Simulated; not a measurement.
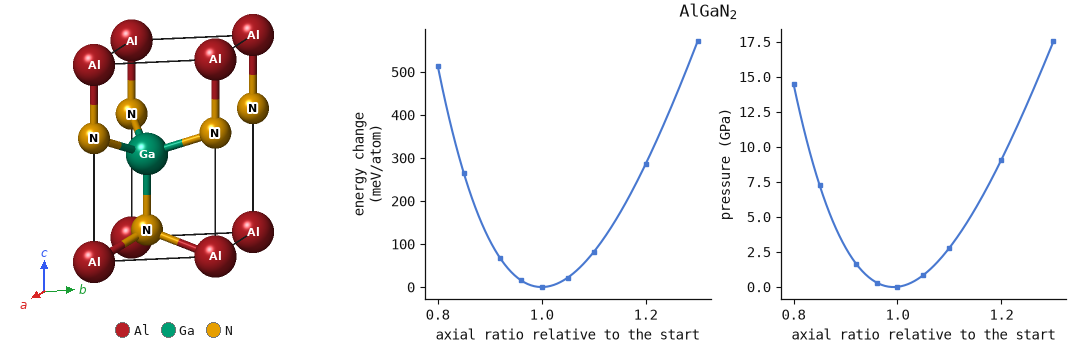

The figure shows the energy change and pressure against relative axial ratio for AlGaN₂, space group P3m1 (No. 156). The cell is drawn beside the plot.

The given structure:
```yaml
crystal:
  lattice:
    - [3.14336, 0.00000, 0.00000]
    - [-1.57168, 2.72223, 0.00000]
    - [0.00000, 0.00000, 5.09305]
  atoms:
    - { symbol: Al, position: [0.00000, 0.00000, 0.99931] }
    - { symbol: Ga, position: [0.66667, 0.33333, 0.49730] }
    - { symbol: N, position: [0.66667, 0.33333, 0.11220] }
    - { symbol: N, position: [0.00000, 0.00000, 0.62758] }
```

How it was computed, with an electronic-structure code: deformation of a crystal at fixed volume, lengths along the axis scaled against those across it, fractional coordinates fixed, by plane-wave density functional theory with PAW datasets, free energies less that of the undisturbed cell, pressure positive in compression; scalar-relativistic. Level: r2SCAN, no spin polarisation.

wave cutoff 500 eV; k mesh 12×12×6; occupations Gaussian; smearing width 0.05 eV; k shift (0, 0, 0) (mesh steps); start relaxed; path axial; axis direction (0, 0, 1) (Cartesian unit vector).

> Where does the curve of the energy change have its lowest point?

The lowest computed point is at relative axial ratio 1.00 (0 meV/atom), in a single well.

> Read off the course of the pressure.

It goes from 14.5 GPa at relative axial ratio 0.80 to 17.5 GPa at 1.30, not monotonically, with a low of 0.0 GPa at 1.00.

Limits of the calculation: the atomic fractions, and in a volume scan the shape, are frozen while scaling, which makes layered, chain and framework solids too stiff.

Time and hardware: 9 of the runs behind this (r2SCAN single point; inputs of 4 atoms) took 28 to 40 s of wall time each (median 34 s), on one thread of Intel Xeon at 2.5 GHz (Skylake/Cascade Lake). Launch command: `dft run input.yaml --threads 1 --pin off --max-ram 2560MiB --backend cpu --events-out ev --progress --plain --runs-dir out`. The hosts were shared, so the times are rough. The program was a development build.
